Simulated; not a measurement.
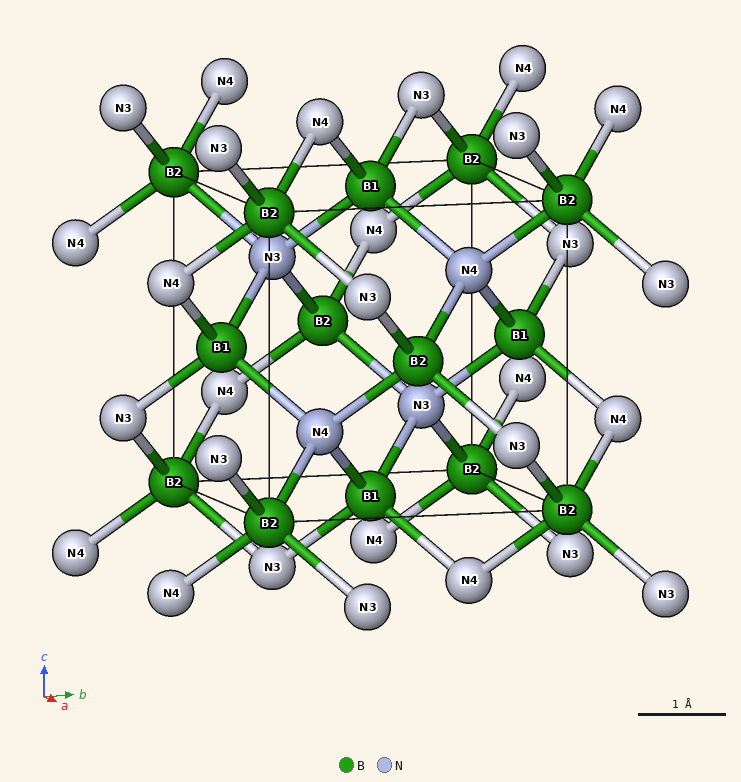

**Figure 1.** The structure as given in the input (ball-and-stick view of the cell 2 times as large as that of the calculation, set on its symmetry axes, seen slightly off an axis; neighbours outside the cell are drawn fainter; atoms are numbered from 1 in the order of the input). Near neighbours in the crystal (not all of them lie inside the picture): B has 4 N at 1.57 Å; N has 4 B at 1.57 Å.

## BN: a changed input and its effect

System: BN (F-43m, 4 atoms in the cell).
Method of run 1: DFT PBE, scalar-relativistic, plane waves, PAW, no spin polarisation.

The structure derives from a Materials Project entry. Text and figures count atoms from 1; the logs count them from 0 in places.

**The input, run 1**
```yaml
crystal:
  lattice:
    - [0.0, -1.8123485118, -1.8123485118]
    - [0.0, 1.8123485118, -1.8123485118]
    - [3.6246970237, 0.0, 0.0]
  atoms:
    - { symbol: B, position: [0.5, 0.5, 0.5] }
    - { symbol: B, position: [0.0, 0.0, 0.0] }
    - { symbol: "N", position: [1.0, 0.5, 0.25] }
    - { symbol: "N", position: [0.5, 0.0, 0.75] }
basis:
  ecutwfc: 420
kpoints:
  mp_grid: { grid: [10, 10, 6] }
hamiltonian:
  xc: pbe
scf:
  occupations: { method: gaussian, width: 0.05 }
output:
  forces: true
  stress: true
  eigenvalues: true
  write_density: true
  write_potential: true
  elf: true
  volumetric_format: npy
```

Launched with:
```bash
dft run input.yaml --threads 2 --pin off --max-ram 5120MiB --backend cpu --events-out ev --progress --plain --runs-dir out
```

Hardware: 2 threads of AMD EPYC (Zen 5), 64 GiB of memory available, shared host.

**Output, shortened to warnings, some set-up lines, iterations and results (run 1)**
```
Basis set: ecut = 420 eV, 481 PW (Γ), exchange–correlation on 36×36×50 points (8 copies of the dense FFT grid, shifted against one another)
Symmetry: 16 space group operations
k-points: 84 of 600 (time reversal used)
Initial density: superposition of atomic densities (neutral atoms: chi_scale 0, normalization atom), corrected by the library's trained network
[...]
SCF iter   1: F=—  HF=-1084.551326 eV  |F-HF|=—  |Δ(HF+E_count)|=         —  Δρ=1.62e-3  dr2=3.55e-4  ethr=1.77e-3  ⟨swp⟩=4.6  Hψ=5148  notcnv=0
SCF iter   2: F=—  HF=-1084.551618 eV  |F-HF|=—  |Δ(HF+E_count)|=   2.92e-4  Δρ=8.91e-4  dr2=5.54e-5  ethr=2.22e-6  ⟨swp⟩=2.0  Hψ=2352  notcnv=0
SCF iter   3: F=—  HF=-1084.551729 eV  |F-HF|=—  |Δ(HF+E_count)|=   1.11e-4  Δρ=4.05e-4  dr2=1.25e-5  ethr=3.46e-7  ⟨swp⟩=2.3  Hψ=1662  notcnv=0
SCF iter   4: F=—  HF=-1084.551762 eV  |F-HF|=—  |Δ(HF+E_count)|=   3.25e-5  Δρ=6.16e-5  dr2=4.06e-7  ethr=7.79e-8  ⟨swp⟩=2.5  Hψ=1603  notcnv=0
SCF iter   5: F=-1084.551763 eV  HF=-1084.551763 eV  |F-HF|=9.31e-9  |Δ(HF+E_count)|=   7.33e-7  Δρ=1.48e-5  dr2=1.82e-8  ethr=2.54e-9  ⟨swp⟩=2.1  Hψ=1631  notcnv=0
SCF iter   6: F=-1084.551763 eV  HF=-1084.551763 eV  |F-HF|=2.13e-10  |Δ(HF+E_count)|=   1.56e-8  Δρ=2.18e-6  dr2=4.40e-10  ethr=1.14e-10  ⟨swp⟩=4.9  Hψ=5355  notcnv=0
SCF 1 converged in 6 iterations: F = -1084.551763 eV  dr2 = 4.40e-10
SCF converged after 6 iterations
Free energy (F): -1084.551763 eV
Harris-Foulkes:  -1084.551763 eV  (|F-HF|=2.13e-10)
Internal energy: -1084.551763 eV  (E = F + TS)
E sigma→0 (E₀):  -1084.551763 eV
Fermi energy:    13.282167 eV
--- Per-component energies (eV) ---
  E_band       = 51.467903
  E_kinetic    = 370.283042
  E_local      = -352.182021  (includes V_loc(G=0)·N_el)
  E_nonlocal   = 113.034060
  E_hartree    = 98.634046
  E_xc         = -186.659370
  E_vxc        = -232.153672  (∫ρ·V_xc dr)
  E_paw        = -412.809973  (= ΣΔE_a)
  E_vpaw       = -44.782026  (= ΣTr[D̂ρ^β])
  E_aug_tail   = 0.000205  (compensation charges beyond the density's cutoff)
  E_ewald      = -714.851752
  E_smearing   = -0.000000  (= −TS)
  E_closure    = -0.000000  (closes the sum)
  Σ components = -1084.551763   (vs F -1084.551763, Δ=0.00e0)
--- Forces (eV/Å), atoms counted from 1 ---
  atom   1  B      0.00000000    -0.00000000    -0.00000000
  atom   2  B      0.00000000     0.00000000    -0.00000000
  atom   3  N     -0.00000000     0.00000000     0.00000000
  atom   4  N     -0.00000000     0.00000000     0.00000000
  max |Σ_I F_I| component: 5.00e-16 eV/Å
--- Stress (GPa, compression-positive) ---
        0.000488       0.000000       0.000000
        0.000000      -0.001080      -0.000000
        0.000000      -0.000000      -0.001080
  P = ⅓ Tr σ = -0.0006 GPa (-0.006 kbar)
```

The input of run 2 differs as follows (lines with − go, lines with + come):
```diff
-  mp_grid: { grid: [10, 10, 6] }
+  mp_grid: { grid: [10, 10, 6], shift: [0.5, 0.5, 0.5] }
-  write_density: true
-  write_potential: true
-  elf: true
-  volumetric_format: npy
```

Predict how the results change.

The free energy of run 2 is 0.01 meV per atom lower, which measures how much it depends on this numerical setting. The gap on the mesh goes from 4.46 to 4.90 eV. The number of SCF iterations is the same. The irreducible k-points go from 84 to 45.

**Output, shortened to warnings, some set-up lines, iterations and results (run 2)**
```
Basis set: ecut = 420 eV, 481 PW (Γ), exchange–correlation on 36×36×50 points (8 copies of the dense FFT grid, shifted against one another)
Symmetry: 16 space group operations
k-points: 45 of 600 (time reversal used)
Initial density: superposition of atomic densities (neutral atoms: chi_scale 0, normalization atom), corrected by the library's trained network
[...]
SCF iter   1: F=—  HF=-1084.551356 eV  |F-HF|=—  |Δ(HF+E_count)|=         —  Δρ=1.62e-3  dr2=3.55e-4  ethr=1.77e-3  ⟨swp⟩=4.8  Hψ=2781  notcnv=0
SCF iter   2: F=—  HF=-1084.551652 eV  |F-HF|=—  |Δ(HF+E_count)|=   2.96e-4  Δρ=8.93e-4  dr2=5.57e-5  ethr=2.22e-6  ⟨swp⟩=2.0  Hψ=1260  notcnv=0
SCF iter   3: F=—  HF=-1084.551763 eV  |F-HF|=—  |Δ(HF+E_count)|=   1.11e-4  Δρ=4.06e-4  dr2=1.25e-5  ethr=3.48e-7  ⟨swp⟩=2.3  Hψ=874  notcnv=0
SCF iter   4: F=—  HF=-1084.551795 eV  |F-HF|=—  |Δ(HF+E_count)|=   3.22e-5  Δρ=7.34e-5  dr2=5.46e-7  ethr=7.80e-8  ⟨swp⟩=2.6  Hψ=868  notcnv=0
SCF iter   5: F=-1084.551796 eV  HF=-1084.551796 eV  |F-HF|=1.26e-8  |Δ(HF+E_count)|=   1.09e-6  Δρ=1.62e-5  dr2=2.33e-8  ethr=3.41e-9  ⟨swp⟩=2.0  Hψ=865  notcnv=0
SCF iter   6: F=-1084.551796 eV  HF=-1084.551796 eV  |F-HF|=1.47e-10  |Δ(HF+E_count)|=   2.10e-8  Δρ=2.37e-6  dr2=4.59e-10  ethr=1.45e-10  ⟨swp⟩=2.0  Hψ=1808  notcnv=0
SCF 1 converged in 6 iterations: F = -1084.551796 eV  dr2 = 4.59e-10
SCF converged after 6 iterations
Free energy (F): -1084.551796 eV
Harris-Foulkes:  -1084.551796 eV  (|F-HF|=1.47e-10)
Internal energy: -1084.551796 eV  (E = F + TS)
E sigma→0 (E₀):  -1084.551796 eV
Fermi energy:    13.444817 eV
--- Per-component energies (eV) ---
  E_band       = 51.467668
  E_kinetic    = 370.282483
  E_local      = -352.181625  (includes V_loc(G=0)·N_el)
  E_nonlocal   = 113.034365
  E_hartree    = 98.633834
  E_xc         = -186.659300
  E_vxc        = -232.153580  (∫ρ·V_xc dr)
  E_paw        = -412.810007  (= ΣΔE_a)
  E_vpaw       = -44.782059  (= ΣTr[D̂ρ^β])
  E_aug_tail   = 0.000205  (compensation charges beyond the density's cutoff)
  E_ewald      = -714.851752
  E_smearing   = -0.000000  (= −TS)
  E_closure    = -0.000000  (closes the sum)
  Σ components = -1084.551796   (vs F -1084.551796, Δ=0.00e0)
--- Forces (eV/Å), atoms counted from 1 ---
  atom   1  B      0.00000000    -0.00000000    -0.00000000
  atom   2  B      0.00000000    -0.00000000    -0.00000000
  atom   3  N     -0.00000000     0.00000000     0.00000000
  atom   4  N     -0.00000000     0.00000000     0.00000000
  max |Σ_I F_I| component: 4.02e-16 eV/Å
--- Stress (GPa, compression-positive) ---
       -0.006690       0.000000       0.000000
        0.000000      -0.002969      -0.000000
        0.000000      -0.000000      -0.002969
  P = ⅓ Tr σ = -0.0042 GPa (-0.042 kbar)
```

**The two runs side by side**

```csv
quantity,run 1,run 2
outcome,converged,converged
free energy per atom (eV),−271.1379,−271.1379
gap on the mesh (eV),4.46,4.90
pressure (GPa),0.00,0.00
largest force (eV/Å),0.000,0.000
SCF iterations,6,6
irreducible k-points,84,45
plane waves at Γ,481,481
```

Time and hardware: of two timed runs behind this (inputs of 4 atoms), the shorter needed 0.28 s of wall time and the longer 0.55 s, on 2 threads of AMD EPYC 9R45 (Zen 5). Of these: PBE single point, 0.55 s. The machines were shared with other jobs. The program was a development build.
